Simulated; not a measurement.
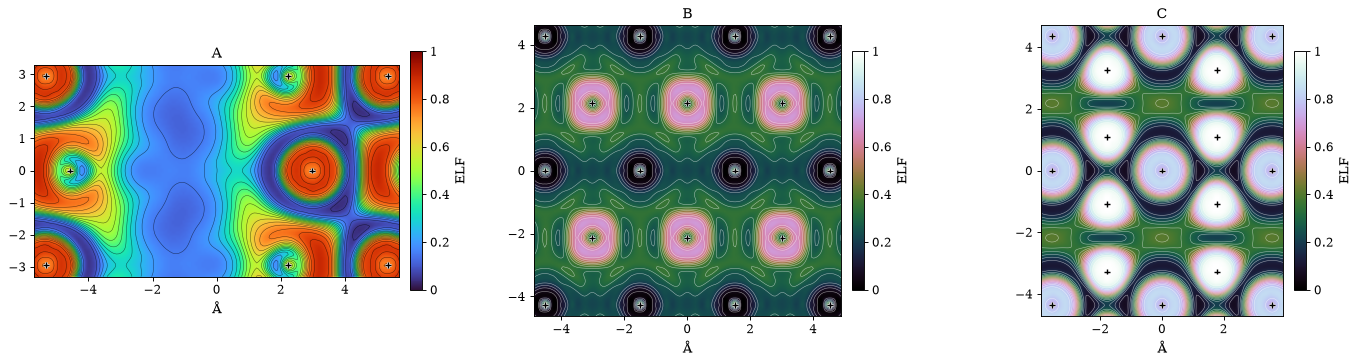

The electron localisation function of 3 systems, each on a plane through atoms (crosses mark nuclei in the plane).

Computed with DFT PBEsol, scalar-relativistic, plane waves, PAW.

System 1: HfH$_{2}$, the (100) plane of the conventional cell. Space group I4/mmm; changed on purpose from its base cell (equal strain along all axes, cell held, atoms relaxed: +3.0 %); computed pressure about −12 GPa in this cell.

```
CELL_PARAMETERS angstrom
3.56820 0.00000 0.00000
0.00000 3.56820 0.00000
0.00000 0.00000 4.36480
ATOMIC_POSITIONS crystal
Hf 0.00000 0.00000 0.00000
Hf 0.50000 0.50000 0.50000
H 0.00000 0.50000 0.25000
H 0.50000 0.00000 0.25000
H 0.50000 0.00000 0.75000
H 0.00000 0.50000 0.75000
```

System 2: GaIr, the (110) plane of the conventional cell. Space group Pm-3m; computed without spin polarisation.

```cif
data_structure
_symmetry_space_group_name_H-M 'P 1'
_symmetry_Int_Tables_number 1
_cell_length_a 3.0195
_cell_length_b 3.0195
_cell_length_c 3.0195
_cell_angle_alpha 90.000
_cell_angle_beta 90.000
_cell_angle_gamma 90.000
_cell_volume 27.53
loop_
_atom_site_label
_atom_site_type_symbol
_atom_site_fract_x
_atom_site_fract_y
_atom_site_fract_z
_atom_site_occupancy
Ga1 Ga 0.00000 0.00000 0.00000 1
Ir1 Ir 0.50000 0.50000 0.50000 1
```

System 3: CaSi, the (101) plane of the conventional cell. Space group Cmcm.

```
Ca Si
1.0
     4.47336    0.00000    0.00000
     0.00000   10.65985    0.00000
     0.00000    0.00000    3.86164
Ca Si
4 4
Direct
  0.00000 0.36047 0.75000
  0.50000 0.86047 0.75000
  0.00000 0.63953 0.25000
  0.50000 0.13953 0.25000
  0.00000 0.06922 0.75000
  0.50000 0.56922 0.75000
  0.00000 0.93078 0.25000
  0.50000 0.43078 0.25000
```

### Match each panel to its system.

Panel A is system 3, CaSi: the plane holds Ca and Si. Ca–Si (3.05 Å): the ELF peaks at about 0.80 in the valence shell of Si, 1.0 Å from its nucleus, and drops to about 0.10 between the two atoms. Panel B is system 2, GaIr: the plane holds Ga and Ir. Ga–Ir (2.61 Å): the ELF is about 0.35 at the midpoint. Panel C is system 1, HfH$_{2}$: the plane holds Hf and H. Hf–H (2.09 Å): the ELF climbs to about 1 towards the hydrogen.

Wall times: PBEsol cell relaxation (2 atoms), 21 s; PBEsol single point (2 runs, 4 to 6 atoms), 9 s to 1.8 min each. They ran on one thread of Arm Neoverse V1 or Arm Neoverse V2. Launch command: `dft run input.yaml --threads 1 --pin off --max-ram 2560MiB --backend cpu --events-out ev --progress --plain --runs-dir out`. Each time covers all that its run computed. The hosts were shared with other jobs. The program was a development build.
